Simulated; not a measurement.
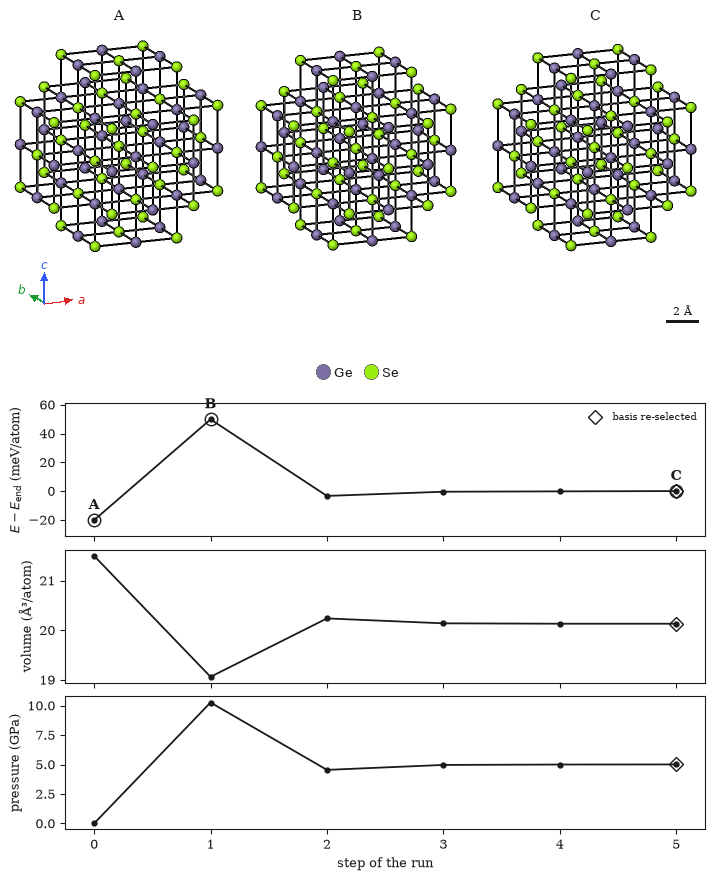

Frames of a relaxation of crystalline GeSe (set up in Fm-3m), marked on the history of the run. Style: ball-and-stick. Shown: the conventional cell (4 times the calculation's cell), slightly off an axis. Lengths and directions refer to the drawn axes.

Case: relaxed at 5 GPa.

Computed with an electronic-structure code, DFT PBEsol, scalar-relativistic, plane waves, PAW. Settings: plane-wave cutoff 420 eV; k-point mesh 12 × 12 × 12; occupations fixed; target pressure 5 GPa; no spin polarisation; cell and atoms relaxed; force threshold 0.001 eV/Å; at most 60 steps.

Question: What happens along the run?

Answer: No atom moves by more than 0.005 Å relative to the cell. The volume changes by −6.4 %, with a = b = c 5.561 → 5.441 Å (−2.2 %). Among the contacts that change: Ge–Se 2.781 → 2.720 Å. The space group stays Fm-3m (No. 225). The energy rises by 20.2 meV per atom in 4 accepted moves (5 points after the start). With the target pressure of 5 GPa, the enthalpy E + pV changes by −22.5 meV per atom. All forces vanish by symmetry, so only the cell relaxes. Pressure: 0.00 GPa at the start and 5.01 GPa at the end. The SCF was repeated once at an unchanged geometry on a basis and grid sized afresh for the cell, which shifted the energy by 0.2 meV per atom at most. From step 0 to 1: volume −11.3 %, energy +70.0 meV per atom. From step 1 to 5: volume +5.6 %, energy −49.8 meV per atom.

The PBEsol cell relaxation behind this (2 atoms in its input) took 11 s on one thread of Intel Xeon 6975P-C (Granite Rapids), with a peak memory of 0.42 GiB. Command: `dft run input.yaml --threads 1 --pin off --max-ram 3072MiB --backend cpu --events-out ev --progress --plain --runs-dir out`. The host was shared, and the program was a development build.
